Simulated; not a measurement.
**Eu2CN2Cl2: a changed input and its effect**

System: Eu2CN2Cl2 (7 atoms in the cell).
Method of the first run: DFT PBEsol, scalar-relativistic, plane waves, PAW, spin-polarised.

The structure derives from an entry of the Crystallography Open Database. Text and figures count atoms from 1; the logs count them from 0 in places.

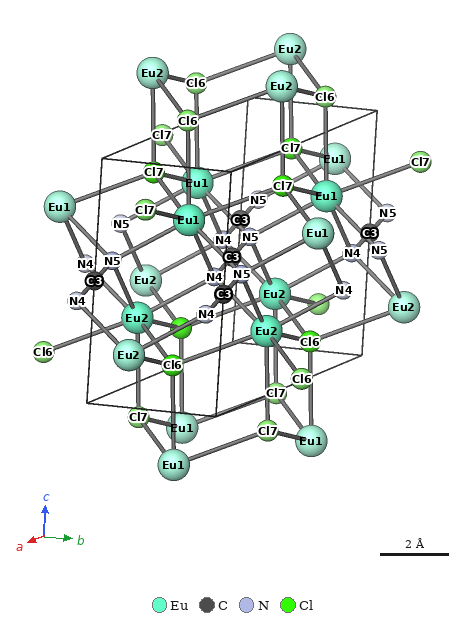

The input geometry (ball-and-stick view of the cell 2 times as large as that of the calculation, set on its symmetry axes, seen slightly off an axis; neighbours outside the cell are drawn fainter; atoms are numbered from 1 in the order of the input). An atom can appear more than once, as a periodic image.

### Input file, the first run
```yaml
crystal:
  lattice:
    - [4.82597991, -2.12197634, 0.0]
    - [4.82597991, 2.12197634, 0.0]
    - [-1.0087502, 0.0, 7.17584082]
  atoms:
    - { symbol: Eu, position: [0.31846, 0.31846, 0.73039], spin: 7.41 }
    - { symbol: Eu, position: [0.68154, 0.68154, 0.26961], spin: 7.41 }
    - { symbol: C, position: [0.0, 0.0, 0.5] }
    - { symbol: "N", position: [0.1163, 0.1163, 0.4473] }
    - { symbol: "N", position: [0.8837, 0.8837, 0.5527] }
    - { symbol: Cl, position: [0.3705, 0.3705, 0.1496] }
    - { symbol: Cl, position: [0.6295, 0.6295, 0.8504] }
basis:
  ecutwfc: 420
kpoints:
  mp_grid: { grid: [6, 6, 4] }
hamiltonian:
  xc: pbesol
scf:
  occupations: { method: gaussian, width: 0.02 }
  lower_state_search: "off"
output:
  forces: true
  stress: true
  eigenvalues: true
  populations: true
  hubbard: { sites: [{ species: Eu, l: f }] }
  write_density: true
  write_potential: true
  elf: true
  volumetric_format: npy
magnetization:
  spin_polarized: true
relax:
  adjacent_minimum: "off"
  f_tol: 0.005
  max_steps: 80
  cell: { stress_tol: 0.05 }
```

Command:
```bash
dft run input.yaml --threads 8 --pin off --max-ram 14336MiB --backend cpu --events-out ev --progress --plain --runs-dir out
```

Hardware: 8 threads of AMD EPYC (Zen 5), 32 GiB of memory available, shared host.

### Output, shortened to warnings, some set-up lines, iterations and results (the first run)
```
Basis set: ecut = 420 eV, 2863 PW (Γ), exchange–correlation on 72×72×100 points (8 copies of the dense FFT grid, shifted against one another)
Symmetry: 4 space group operations
k-points: 47 of 144
Initial density: superposition of atomic densities (chi_scale 0.1, normalization cell, long waves kept (reshape's long-wave potential 0.15 eV rms))
[...]
SCF iter   1: F=—  HF=-20464.556019 eV  |F-HF|=—  |Δ(HF+E_count)|=         —  Δρ=2.33e-1 (↑2.33e-1 ↓1.78e-1)  dr2=1.57e1  dr2_m=5.45e1  M=14.000 μB ∫|m|=14.435 μB  β_m=1.00  …
SCF iter   2: F=—  HF=-20449.549465 eV  |F-HF|=—  |Δ(HF+E_count)|=    1.50e1  Δρ=4.33e-2 (↑4.33e-2 ↓2.68e-2)  dr2=4.96e0  dr2_m=9.21e-1  M=14.000 μB ∫|m|=14.232 μB  β_m=1.00  …
SCF iter   3: F=—  HF=-20454.233022 eV  |F-HF|=—  |Δ(HF+E_count)|=    4.68e0  Δρ=1.19e-2 (↑1.19e-2 ↓1.05e-2)  dr2=7.23e-1  dr2_m=1.35e-2  M=14.000 μB ∫|m|=14.197 μB  β_m=1.00 …
SCF iter   4: F=—  HF=-20458.764688 eV  |F-HF|=—  |Δ(HF+E_count)|=    4.53e0  Δρ=6.54e-3 (↑6.51e-3 ↓6.54e-3)  dr2=2.24e-1  dr2_m=5.94e-3  M=14.000 μB ∫|m|=14.200 μB  β_m=1.00 …
SCF iter   5: F=—  HF=-20462.525731 eV  |F-HF|=—  |Δ(HF+E_count)|=    3.76e0  Δρ=5.33e-3 (↑5.33e-3 ↓3.26e-3)  dr2=3.44e-2  dr2_m=1.86e-2  M=14.000 μB ∫|m|=14.182 μB  β_m=0.30 …
[... 85 lines ...]
SCF iter   5: F=—  HF=-20464.930302 eV  |F-HF|=—  |Δ(HF+E_count)|=   1.06e-9  Δρ=3.22e-7 (↑3.22e-7 ↓1.85e-7)  dr2=6.27e-10  dr2_m=2.77e-11  M=14.000 μB ∫|m|=14.177 μB  …
SCF iter   6: F=—  HF=-20464.930302 eV  |F-HF|=—  |Δ(HF+E_count)|=  8.08e-10  Δρ=1.18e-7 (↑1.18e-7 ↓1.07e-7)  dr2=8.72e-11  dr2_m=2.00e-12  M=14.000 μB ∫|m|=14.177 μB  …
SCF iter   7: F=-20464.930302 eV  HF=-20464.930302 eV  |F-HF|=0.00e0  |Δ(HF+E_count)|=  2.91e-11  Δρ=8.43e-8 (↑8.43e-8 ↓3.30e-8)  dr2=9.40e-12  dr2_m=2.78e-12  M=14.000 μB …
SCF 9 converged in 7 iterations: F = -20464.930302 eV  dr2 = 9.40e-12
relax step   9: F+E_penalty+E_count = -20464.93030208 eV  Δ(F+E_penalty+E_count) = +4.756e-4 eV  max|allowed force component| = 1.258e-3 eV/Å  Δτ_max = 0.0000 Å  P = -0.006 …
basis re-selected at this cell: Δ(F+E_penalty+E_count) = +4.756e-4 eV, ΔP = -0.002 GPa vs the last step (what re-selecting the basis moved, of the pressure what is left beyond the Pulay correction that the steps carried, after the strain that the cell walked since its last selection, with what the …
SCF converged after 7 iterations
Magnetization: 14.0000 μB (38.0000 up, 24.0000 down)
Absolute magnetization: 14.1775 μB (∫|ρ↑−ρ↓|, with the PAW one-centre terms)
Spin contamination: 0.0137 ħ² per cell (⟨S²⟩ above its minimum at these occupations)
Per-site moments (μB) at R_I (Å): [(6.6836954455169435, 1.0431222472777122), (6.683695445516945, 1.0431222472777122), (0.009946855198766034, 0.5101539400955489), (-0.016350110155999905, 0.510153940095549), (-0.016350110155999947, 0.5101539400955489), (-0.008455410594831814, 1.2068942000691003), …
Free energy (F): -20464.930302 eV
Harris-Foulkes:  -20464.930302 eV  (|F-HF|=0.00e0)
Internal energy: -20464.930302 eV  (E = F + TS)
E sigma→0 (E₀):  -20464.930302 eV
Fermi energy:    10.164595 eV
--- Per-component energies (eV) ---
  E_band       = -79.801589
  E_kinetic    = 1376.990756
  E_local      = -5490.200863  (includes V_loc(G=0)·N_el)
  E_nonlocal   = 1138.713690
  E_hartree    = 2123.542408
  E_xc         = -729.684158
  E_vxc        = -857.567156  (∫ρ·V_xc dr)
  E_paw        = -14203.925248  (= ΣΔE_a)
  E_vpaw       = -494.823355  (= ΣTr[D̂ρ^β])
  E_aug_tail   = 0.000383  (compensation charges beyond the density's cutoff)
  E_ewald      = -4681.775096
  E_core_change = 1.407825  (= ΣΔE_core)
  E_smearing   = -0.000000  (= −TS)
  E_closure    = -0.000000  (closes the sum)
  Σ components = -20464.930302   (vs F -20464.930302, Δ=0.00e0)
--- Forces (eV/Å), atoms counted from 1 ---
  atom   1  Eu     0.00125835    -0.00000000    -0.00073201
  atom   2  Eu    -0.00125835     0.00000000     0.00073201
  atom   3  C      0.00000000     0.00000000     0.00000000
  atom   4  N     -0.00094127     0.00000000     0.00064323
  atom   5  N      0.00094127    -0.00000000    -0.00064323
  atom   6  Cl     0.00109953    -0.00000000     0.00043712
  atom   7  Cl    -0.00109953     0.00000000    -0.00043712
  max |Σ_I F_I| component: 2.17e-19 eV/Å
--- Stress (GPa, compression-positive) ---
       -0.010059      -0.000000      -0.001146
[...]
```

The input of the second run differs as follows (lines with − go, lines with + come):
```diff
-  mp_grid: { grid: [6, 6, 4] }
+  mp_grid: { grid: [5, 5, 3] }
+  hubbard: { sites: [{ species: Eu, l: f, u_eff: 6.0 }], double_counting: fll }
+  convergence: { dr2_threshold: 1.0e-11 }
-  populations: true
-  hubbard: { sites: [{ species: Eu, l: f }] }
-  write_density: true
-  write_potential: true
-  elf: true
-  volumetric_format: npy
```

Predict how the results change.

The total energies belong to different models, so their difference says nothing on which is more stable or more accurate. The gap on the mesh goes from 0.68 to 3.00 eV. The volume per atom goes from 19.54 to 20.17 Å³. The SCF takes 101 iterations over all geometry steps against 77. The irreducible k-points go from 47 to 24.

### Output, shortened to warnings, some set-up lines, iterations and results (the second run)
```
Basis set: ecut = 420 eV, 2863 PW (Γ), exchange–correlation on 72×72×100 points (8 copies of the dense FFT grid, shifted against one another)
Symmetry: 4 space group operations
k-points: 24 of 75
Initial density: superposition of atomic densities (chi_scale 0.1, normalization cell, long waves kept (reshape's long-wave potential 0.15 eV rms))
[...]
SCF iter   1: F=—  HF=-20464.295774 eV  |F-HF|=—  |Δ(HF+E_count)|=         —  Δρ=2.33e-1 (↑2.33e-1 ↓1.78e-1)  dr2=1.56e1  dr2_m=5.48e1  M=14.000 μB ∫|m|=14.500 μB  β_m=1.00  …
SCF iter   2: F=—  HF=-20449.850878 eV  |F-HF|=—  |Δ(HF+E_count)|=    1.44e1  Δρ=4.50e-2 (↑4.50e-2 ↓2.59e-2)  dr2=4.69e0  dr2_m=9.83e-1  M=14.000 μB ∫|m|=14.291 μB  β_m=1.00  …
SCF iter   3: F=—  HF=-20453.567108 eV  |F-HF|=—  |Δ(HF+E_count)|=    3.72e0  Δρ=1.22e-2 (↑1.22e-2 ↓1.01e-2)  dr2=6.32e-1  dr2_m=1.36e-2  M=14.000 μB ∫|m|=14.252 μB  β_m=1.00 …
SCF iter   4: F=—  HF=-20458.886608 eV  |F-HF|=—  |Δ(HF+E_count)|=    5.32e0  Δρ=6.13e-3 (↑5.60e-3 ↓6.13e-3)  dr2=1.73e-1  dr2_m=7.76e-3  M=14.000 μB ∫|m|=14.241 μB  β_m=0.30 …
SCF iter   5: F=—  HF=-20462.073493 eV  |F-HF|=—  |Δ(HF+E_count)|=    3.19e0  Δρ=4.45e-3 (↑4.45e-3 ↓4.27e-3)  dr2=2.25e-2  dr2_m=2.07e-2  M=14.000 μB ∫|m|=14.223 μB  β_m=0.30 …
[... 109 lines ...]
SCF iter   3: F=—  HF=-20464.555822 eV  |F-HF|=—  |Δ(HF+E_count)|=   3.44e-9  Δρ=3.64e-7 (↑3.64e-7 ↓3.61e-7)  dr2=1.01e-10  dr2_m=1.05e-11  M=14.000 μB ∫|m|=14.214 μB  …
SCF iter   4: F=—  HF=-20464.555822 eV  |F-HF|=—  |Δ(HF+E_count)|=  2.26e-10  Δρ=8.29e-8 (↑8.29e-8 ↓6.78e-8)  dr2=1.62e-11  dr2_m=2.12e-12  M=14.000 μB ∫|m|=14.214 μB  …
SCF iter   5: F=-20464.555822 eV  HF=-20464.555822 eV  |F-HF|=3.64e-12  |Δ(HF+E_count)|=  3.64e-12  Δρ=4.81e-8 (↑4.81e-8 ↓3.75e-8)  dr2=4.00e-12  dr2_m=9.70e-13  M=14.000 μB …
SCF 9 converged in 5 iterations: F = -20464.555822 eV  dr2 = 4.00e-12
relax step   9: F+E_penalty+E_count = -20464.55582180 eV  Δ(F+E_penalty+E_count) = +1.831e-4 eV  max|allowed force component| = 1.968e-3 eV/Å  Δτ_max = 0.0000 Å  P = -0.023 …
basis re-selected at this cell: Δ(F+E_penalty+E_count) = +1.831e-4 eV, ΔP = -0.001 GPa vs the last step (what re-selecting the basis moved, of the pressure what is left beyond the Pulay correction that the steps carried, after the strain that the cell walked since its last selection, with what the …
SCF converged after 5 iterations
Magnetization: 14.0000 μB (38.0000 up, 24.0000 down)
Absolute magnetization: 14.2140 μB (∫|ρ↑−ρ↓|, with the PAW one-centre terms)
Spin contamination: 0.0138 ħ² per cell (⟨S²⟩ above its minimum at these occupations)
Per-site moments (μB) at R_I (Å): [(6.761878619865762, 1.057858442505902), (6.761878619865766, 1.0578584425059017), (0.001350244598993739, 0.5093351801017764), (-0.017625099914094326, 0.5093351801017765), (-0.017625099914094153, 0.5093351801017764), (-0.015978867575407653, 1.2201706399442989), …
Free energy (F): -20464.555822 eV
Harris-Foulkes:  -20464.555822 eV  (|F-HF|=3.64e-12)
Internal energy: -20464.555822 eV  (E = F + TS)
E sigma→0 (E₀):  -20464.555822 eV
Fermi energy:    8.645490 eV
--- Per-component energies (eV) ---
  E_band       = -134.223172
  E_kinetic    = 1372.353229
  E_local      = -5586.984973  (includes V_loc(G=0)·N_el)
  E_nonlocal   = 1148.905868
  E_hartree    = 2164.926990
  E_xc         = -727.268119
  E_vxc        = -854.423610  (∫ρ·V_xc dr)
  E_hubbard    = 0.218360  (on-site DFT+U / exact-exchange correction)
  E_vhub       = -41.542560  (the Hubbard potential's part of the band-sum identity)
  E_paw        = -14209.297645  (= ΣΔE_a)
  E_vpaw       = -502.385504  (= ΣTr[D̂ρ^β])
  E_aug_tail   = 0.000382  (compensation charges beyond the density's cutoff)
  E_ewald      = -4628.817739
  E_core_change = 1.407825  (= ΣΔE_core)
  E_smearing   = -0.000000  (= −TS)
  E_closure    = -0.000000  (closes the sum)
  Σ components = -20464.555822   (vs F -20464.555822, Δ=0.00e0)
--- Forces (eV/Å), atoms counted from 1 ---
  atom   1  Eu     0.00196823    -0.00000000     0.00124800
  atom   2  Eu    -0.00196823     0.00000000    -0.00124800
  atom   3  C      0.00000000     0.00000000     0.00000000
  atom   4  N      0.00102648     0.00000000    -0.00175038
  atom   5  N     -0.00102648    -0.00000000     0.00175038
  atom   6  Cl     0.00081623    -0.00000000    -0.00020464
[...]
```

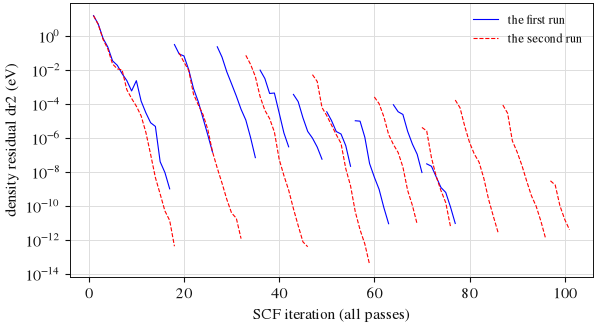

Convergence of the two runs: density residual dr2 against the SCF iteration. A break in a curve parts two SCF passes. The first run takes 77 iterations in all, and the second run takes 101.

### The two runs side by side

```tsv
quantity	the first run	the second run
outcome	converged	converged
free energy per atom (eV)	−2923.5615	−2923.5080
gap on the mesh (eV)	0.68	3.00
net moment of the cell (μB)	14.00	14.00
absolute moment of the cell (μB)	14.18	14.21
pressure (GPa)	−0.01	−0.02
volume per atom (Å³)	19.54	20.17
largest force (eV/Å)	0.001	0.002
SCF iterations	77	101
irreducible k-points	47	24
wall time (shared host)	22 s	16 s
```

For the first run: The electronic state found may not be the lowest one. Semilocal DFT without U tends to delocalise the f electrons of such compounds and to underestimate the gap. For the second run: These settings are looser than, or depart from, a standard set-up, so the numbers are not reference values for this system. The mesh needn't hold the band edges, so the true gap of this method can differ. DFT+U on an f shell has many self-consistent states, and spin–orbit coupling is left out here.
